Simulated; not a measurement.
Structure data:

```
CELL_PARAMETERS angstrom
4.56737 0.00000 0.00000
-2.28369 3.95546 0.00000
0.00000 0.00000 2.82624
ATOMIC_POSITIONS crystal
Ti 0.00000 0.00000 0.00000
Ti 0.33333 0.66667 0.50000
Ti 0.66667 0.33333 0.50000
```

### Work out the structure from the coordinates.

The element is titanium. Space group: P6/mmm (No. 191). Lattice: primitive hexagonal. The prototype is ω phase (AlB₂-like). The cell holds three atoms. Taking every contact within bonding distance, one finds Ti 2 to 5 (mean 4.0). Some metal-metal contacts may not be counted.

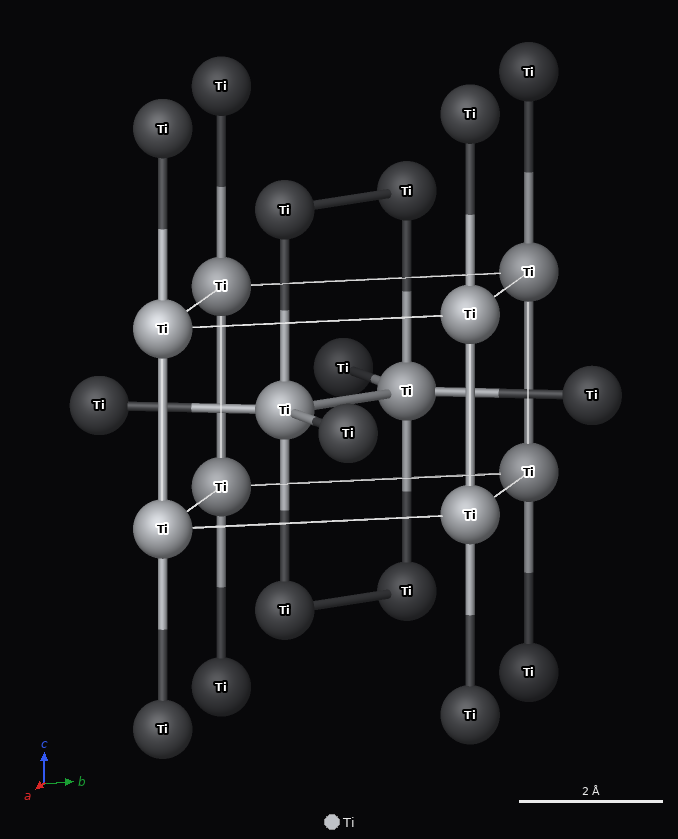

View slightly off an axis, drawn as a ball-and-stick model. The conventional unit cell is drawn as a box. The first bonded neighbours in the surrounding cells are also shown, in fainter colours. Colours: titanium light grey.

The initial geometry was a structure listed in the Materials Project. Earlier steps of the study may have refined or changed the cell and positions. The program was used for an electronic-structure calculation on it.

The PBEsol single point behind this (3 atoms in its input) took 1.1 s on one thread (processor not recorded). The program was a development build.
